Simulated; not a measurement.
CaCd: several calculations on one system

### Relaxation

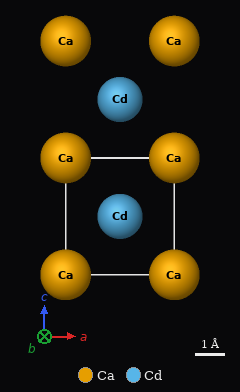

Starting structure of a crystal of CaCd (set up in P4/mmm). A spheres-only model of the cell of the calculation, reduced to other axes, repeated 1 × 1 × 2 with one cell outlined, seen along the b axis. Lengths and directions refer to the drawn axes.

Case: uniaxial strain along a of +6.0 %; b, c and atoms relaxed.

Computed with DFT r2SCAN, scalar-relativistic, plane waves, PAW.

Input
```yaml
crystal:
  lattice:
    - [4.0453385989, 0.0, 0.0]
    - [0.0, 3.7591118112, 0.0]
    - [0.0, 0.0, 3.7591118112]
  atoms:
    - { symbol: Ca, position: [0.0, 0.0, 0.0] }
    - { symbol: Cd, position: [0.5, 0.5, 0.5] }
basis:
  ecutwfc: 500
kpoints:
  mp_grid: { grid: [12, 12, 12] }
hamiltonian:
  xc: r2scan
scf:
  occupations: { method: gaussian, width: 0.1 }
output:
  forces: true
  stress: true
  eigenvalues: true
relax:
  adjacent_minimum: "off"
  f_tol: 0.008
  max_steps: 40
  cell: { stress_tol: 0.05, fix: [a, angles] }
```

Where does the relaxation end?

After 2 accepted moves (3 points after the start) the energy has fallen by 0.5 meV per atom. All forces vanish by symmetry, so only the cell relaxes. The pressure goes from −0.86 to −0.47 GPa. The SCF was repeated once at an unchanged geometry on a basis and grid sized afresh for the cell, which shifted the energy by 0.1 meV per atom at most. No atom moves by more than 0.005 Å relative to the cell. Cell: a = b 3.759 → 3.736 Å (−0.6 %), c unchanged at 4.045 Å. Volume −1.2 %. Some distances before and after: Ca1–Ca1 3.759 → 3.736 Å, Ca1–Cd2 3.340 → 3.327 Å. The space group stays P4/mmm (No. 123).

### Relaxation

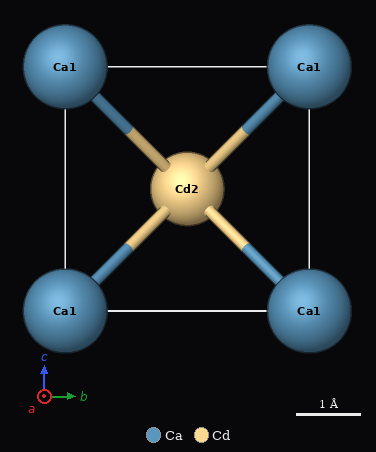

Starting structure of crystalline CaCd (set up in P4/mmm). A ball-and-stick model of the cell of the calculation, seen along the a axis.

Case: uniaxial strain along a of -6.0 %; b, c and atoms relaxed.

All numbers below come from an electronic-structure code, DFT r2SCAN, scalar-relativistic, plane waves, PAW.

The input:
```yaml
crystal:
  lattice:
    - [3.5873757386, 0.0, 0.0]
    - [0.0, 3.8736025263, 0.0]
    - [0.0, 0.0, 3.8736025263]
  atoms:
    - { symbol: Ca, position: [0.0, 0.0, 0.0] }
    - { symbol: Cd, position: [0.5, 0.5, 0.5] }
basis:
  ecutwfc: 500
kpoints:
  mp_grid: { grid: [12, 12, 12] }
hamiltonian:
  xc: r2scan
scf:
  occupations: { method: gaussian, width: 0.1 }
output:
  forces: true
  stress: true
  eigenvalues: true
relax:
  adjacent_minimum: "off"
  f_tol: 0.008
  max_steps: 40
  cell: { stress_tol: 0.05, fix: [a, angles] }
```

What does the optimiser find from here?

No atom moves by more than 0.005 Å relative to the cell. Cell: a unchanged at 3.587 Å, b = c 3.874 → 3.894 Å (+0.5 %). Volume +1.1 %. Some distances before and after: Ca1–Cd2 3.274 → 3.286 Å. The space group stays P4/mmm (No. 123). Over 2 accepted moves (3 points after the start) the energy falls by 0.4 meV per atom. All forces vanish by symmetry, so only the cell relaxes. The pressure goes from 1.28 to 0.88 GPa. The SCF was repeated once at an unchanged geometry on a basis and grid sized afresh for the cell, which shifted the energy by 0.1 meV per atom at most.

### Series

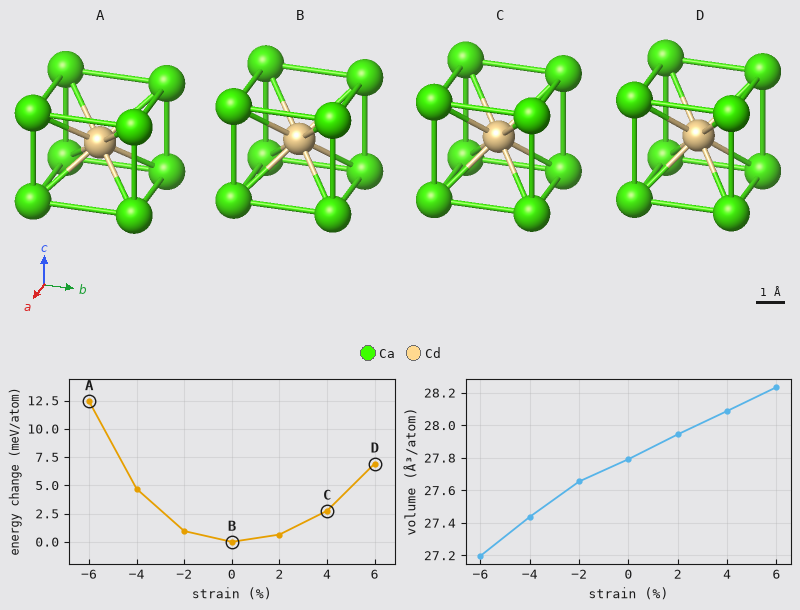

Members of a series of calculations on solid CaCd (set up in Pm-3m), marked on the first curve. A ball-and-stick model of the cell of the calculation, reduced to other axes, seen from a free direction. Lengths and directions refer to the drawn axes.

Level of theory: DFT r2SCAN, scalar-relativistic, plane waves, PAW. Settings: plane-wave cutoff 500 eV; k-point mesh 12 × 12 × 12; occupations gaussian; smearing width 0.1 eV; no spin polarisation.

Which kind of strain is it, and how does the structure respond?

Answer. Uniaxial strain along a; b, c and atoms relaxed. A (strain −6.0 %): energy change 12.4 meV/atom, volume 27.20 Å³ per atom. B (strain 0.0 %): energy change 0.0 meV/atom, volume 27.79 Å³ per atom. C (strain 4.0 %): energy change 2.7 meV/atom, volume 28.09 Å³ per atom. D (strain 6.0 %): energy change 6.9 meV/atom, volume 28.23 Å³ per atom. The rest compares A with D. The drawn cell changes as follows: a = b 3.894 → 3.736 Å (−4.1 %), c 3.587 → 4.045 Å (+12.8 %); the volume changes by +3.8 %. Among the bonded contacts that change: Ca–Ca 3.587 → 4.045 Å, Ca–Ca 3.894 → 3.736 Å, Ca–Cd 3.286 → 3.327 Å.

Wall-clock times with 2 atoms in the input, where recorded: r2SCAN single point, 13 s; r2SCAN cell relaxation (6 runs), 66 to 70 s each. They ran on one thread (processor not recorded). The times give a sense of scale, and aren't a controlled comparison. The program was a development build.
